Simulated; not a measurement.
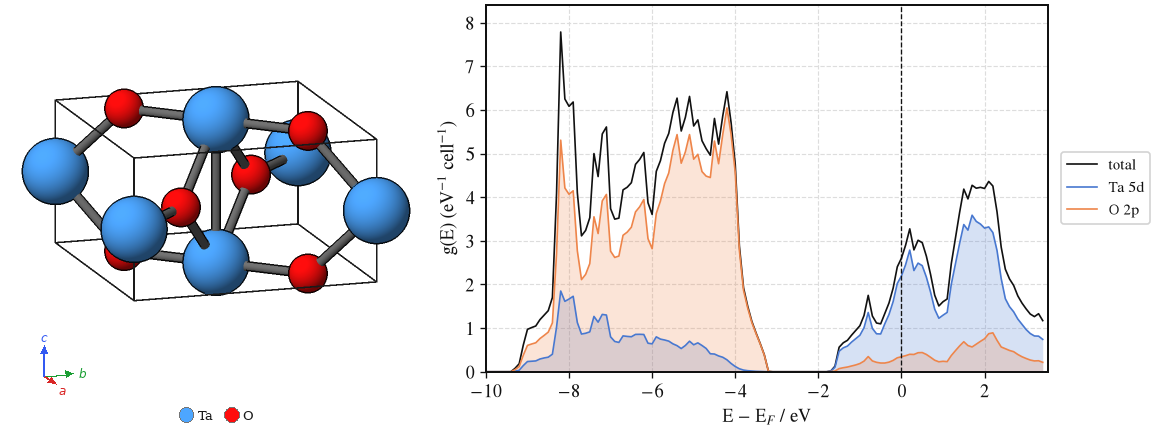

Density of states of TaO₂, space group P4_2/mnm (No. 136), 6 atoms in the cell, beside the structure. Method: DFT PBE, scalar-relativistic, plane waves, PAW, no spin polarisation, 8×8×12 k mesh, Gaussian smearing of 0.1 eV. Energies are counted from the Fermi level. The partial curves are projected on Löwdin-orthogonalised atomic shells.

It is a metal. The density of states at the Fermi level is about 2.6 per eV and cell (mean within 0.25 eV), or 0.44 per atom. By projected weight, the states within 0.3 eV of the Fermi level are Ta 5d (85 %) and O 2p (15 %).

Spin-orbit coupling is left out, which matters for Ta.

A run of the PBE single point behind this (6 atoms in its input) took 2.8 min on one thread of Intel Xeon at 2.7 GHz, with a peak memory of 0.69 GiB. The host was shared, so the time is rough. The program was a development build.
